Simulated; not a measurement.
**Run report: WTe2, single-point calculation**

The run: single-point calculation of WTe2 (3 atoms in the cell). Method and program: DFT HSE06, scalar-relativistic, plane waves, PAW (unnamed code).

The structure derives from a Materials Project entry. The run did not end well.

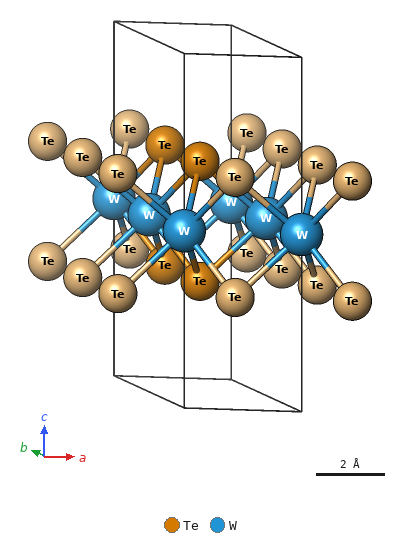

**Figure 1.** The structure (ball-and-stick view of the 1 × 2 repeat of the cell, with the vacuum cut short, seen slightly off an axis; neighbours outside the cell are drawn fainter). Near neighbours in the crystal (not all of them lie inside the picture): Te has 3 W at 2.73 Å; W has 6 Te at 2.73 Å.

**Input file**
```yaml
crystal:
  lattice:
    - [3.560595159, 0.0, 0.0]
    - [-1.7802975795, 3.0835658603, 0.0]
    - [0.0, 0.0, 17.38239018]
  atoms:
    - { symbol: Te, position: [0.33333333, 0.66666667, 0.89683313] }
    - { symbol: Te, position: [0.33333333, 0.66666667, 0.10316687] }
    - { symbol: W, position: [0.0, 0.0, 0.0] }
basis:
  ecutwfc: 420
  fft_grid_basis: typed
kpoints:
  mp_grid: { grid: [9, 9, 2] }
hamiltonian:
  xc: hse06
scf:
  occupations: { method: gaussian, width: 0.05 }
output:
  forces: true
  stress: true
  eigenvalues: true
  bader: true
  write_density: true
  volumetric_format: npy
```

Hardware: 1 thread of AMD EPYC (Zen 3), 192 GiB of memory available, shared host.

Command:
```bash
dft run input.yaml --threads 1 --pin off --max-ram 2560MiB --backend cpu --events-out ev --progress --plain --runs-dir out
```

**What the program printed**
```
Warning: output.stress: scf.convergence.dr2_threshold = 1e-7 eV (the SCF's general default) is looser than the 3e-10 eV advised for a printed stress (1e-10 eV for each atom of the cell: 3). What an SCF threshold leaves in a stress goes as its square root, and in the free energy as the threshold itself, and one threshold admits the most on a small cell: of the crystals measured, under no hybrid functional and no lock of the moments, on runs that ended without the residual-converged pass, on stresses that held no estimate of that error, the worst erred by over 100 MPa in a component at 1e-7 eV an atom and by under 5 at 1e-10. Set scf.convergence.dr2_threshold to 3e-10 eV or tighter. The threshold is an SCF's pass mark: one that does not reach it within its budget of iterations ends unconverged, or closes short of it on a stop that the run arms, and scf.convergence.dr2_threshold's page says what that costs each kind of run
Warning: output.stress: scf.exx.energy_threshold = 1e-6 eV is looser than the 3e-8 eV advised for a stress under a hybrid functional (1e-8 eV for each atom of the cell: 3). Every SCF of the exchange loop can meet its threshold on dr2 while the loop round them stops early: no threshold on dr2 bounds what that leaves in the stress. Set scf.exx.energy_threshold to 3e-8 eV or tighter. The threshold is the loop's pass mark: a loop that does not reach it within its budget of cycles ends unconverged, and scf.exx.energy_threshold's page has the law
Engine: dft, x86_64-unknown-linux-gnu
Pseudopotentials: kind: paw
Pseudopotential: Te, paw, valence charge 16, recommended cutoff 420 eV (normal), Te.paw
Pseudopotential: W, paw, valence charge 14, recommended cutoff 420 eV (normal), W.paw
Functional definition: HSE06
  parameter a = 0.25
  parameter omega = 0.11/bohr
  exchange = pbe_x - a*pbe_x_sr(omega) + a*exact_x_sr(omega)
  correlation = pbe_c
Crystal: 3 atoms, lattice volume = 190.847 Å³
Basis set: ecut = 420 eV, 3677 PW (Γ), exchange–correlation on 48×48×240 points (8 copies of the dense FFT grid, shifted against one another)
Bands: 28, of which v1, the nominal top of the filled ones, is band 23 counted from 1 (22 counted from 0)
Symmetry: 12 space group operations
Space group: P-6m2 (ITA 187), of the structure as read, at distance tolerance 5.8e-5 Å
k-points: 24 of 162 (time reversal used)
Non-local potential: Te, projectors of the file, l = 0: 2, l = 1: 2, l = 2: 2, l = 3: 2
Non-local potential: W, projectors of the file, l = 0: 3, l = 1: 2, l = 2: 2, l = 3: 1
PAW form: soft (Blöchl's): semilocal exchange-correlation on the pseudo side does not see the compensation charge
PAW frozen core: Te, regenerated for the run's functional, and the local potential with it (the file was generated under x = pbe(κ = 0.804, μ = 0.2195149727645171), c = pbe(β = 0.06672455060314922))
PAW frozen core: W, regenerated for the run's functional, and the local potential with it (the file was generated under x = pbe(κ = 0.804, μ = 0.2195149727645171), c = pbe(β = 0.06672455060314922))
PAW one-centre angular grid: Te, 590 points (default); XC on 64 Gauss nodes
PAW one-centre angular grid: W, 590 points (default); XC on 64 Gauss nodes
Initial density: superposition of atomic densities (neutral atoms: chi_scale 0, normalization atom), corrected by the library's trained network
Initial wavefunctions: pseudopotential atomic-orbital guess
Functional: x = pbe(κ = 0.804, μ = 0.2195149727645171), c = pbe(β = 0.06672455060314922), warm-up for x = pbe(κ = 0.804, μ = 0.2195149727645171) + 0.25 (exact − pbe) at short range (hse, ω = 0.20786987370883472 Å⁻¹), c = pbe(β = 0.06672455060314922); HSE06 as pw.x's `hse` composes it (authors' and Libxc's form: `xc: wpbeh`)
SCF iter   1: F=—  HF=-24344.926520 eV  |F-HF|=—  |Δ(HF+E_count)|=         —  Δρ=3.77e-3  dr2=3.64e-2  ethr=1.77e-3  ⟨swp⟩=9.1  Hψ=2765  notcnv=0
preconditioner: auto → none  [insulator: Δε(μ)=1.055 eV  Ē_g=7.557 eV  σ=0.050 eV  W_gap=1.00  n_scr=28 (ndim 8)  ℏωp=11.4 eV  f_vac=0.580  D(μ)=0.00/eV (n_scr^D=0)]
SCF iter   2: F=—  HF=-24344.952027 eV  |F-HF|=—  |Δ(HF+E_count)|=   2.55e-2  Δρ=4.82e-3  dr2=1.87e-1  ethr=7.91e-5  ⟨swp⟩=5.0  Hψ=1912  notcnv=0  defer=11
SCF iter   3: F=—  HF=-24344.930157 eV  |F-HF|=—  |Δ(HF+E_count)|=   2.19e-2  Δρ=1.43e-3  dr2=8.56e-3  ethr=7.91e-5  ⟨swp⟩=5.1  Hψ=1804  notcnv=0  defer=4
iter 4 solved again at ethr=5.45e-7 eV; its pass at ethr=1.86e-5 eV (dr2=2.51e-4 eV) is discarded
SCF iter   4: F=—  HF=-24344.930549 eV  |F-HF|=—  |Δ(HF+E_count)|=   3.92e-4  Δρ=5.14e-4  dr2=2.23e-4  ethr=5.45e-7  ⟨swp⟩=3.3  Hψ=2751  notcnv=0
eigensolver tolerance schedule: the retry pair's looser diagonalisation over-reported the residual by 0.12 of it (diagonalisation noise at 0.13 of the residual, at the tolerance the schedule requests for it); recorded, not acted on — ethr = c·dr2/N_el stays at c = 1.0e-1
SCF iter   5: F=-24344.930895 eV  HF=-24344.930880 eV  |F-HF|=1.52e-5  |Δ(HF+E_count)|=   3.31e-4  Δρ=9.57e-5  dr2=5.81e-6  ethr=4.85e-7  ⟨swp⟩=3.5  Hψ=1466  notcnv=0  defer=7
SCF 1 stopped early in 5 iterations: F = -24344.930895 eV  dr2 = 5.81e-6
```

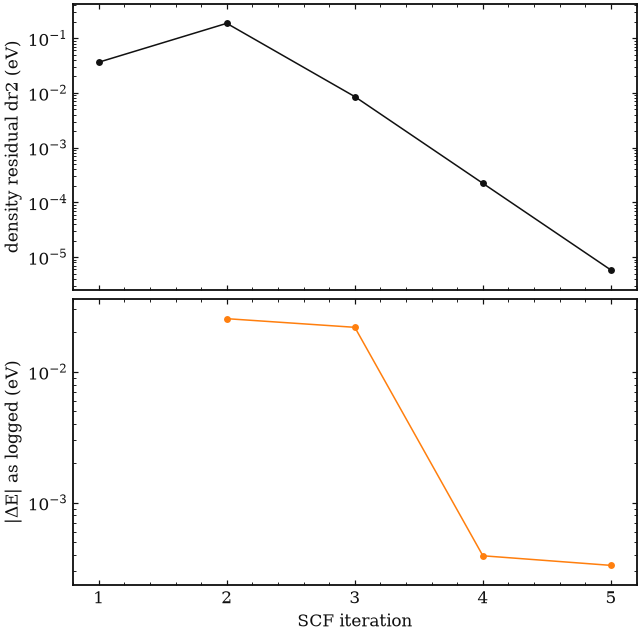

**Figure 2.** Convergence of the self-consistent field: density residual dr2 and size of the energy change against the SCF iteration. The run ended after 5 iterations.

```
  greatest PAW one-centre occupation: 0.999 electrons in one spin orbital (limit 2), on the W atom at site 2 (counted from 0), in its partial waves of l = 0
```

**What the run reported**

```csv
quantity,value
outcome,stopped at the time limit
space group (tolerance 0.01 Å),P-6m2 (187)
wall time,12 min
peak memory,1.3 GiB
```

The run was cut off by its time limit, so the output is incomplete. Warnings of the run: the exchange loop's threshold is looser than advised for the stress; the SCF threshold is looser than advised for the printed stress.
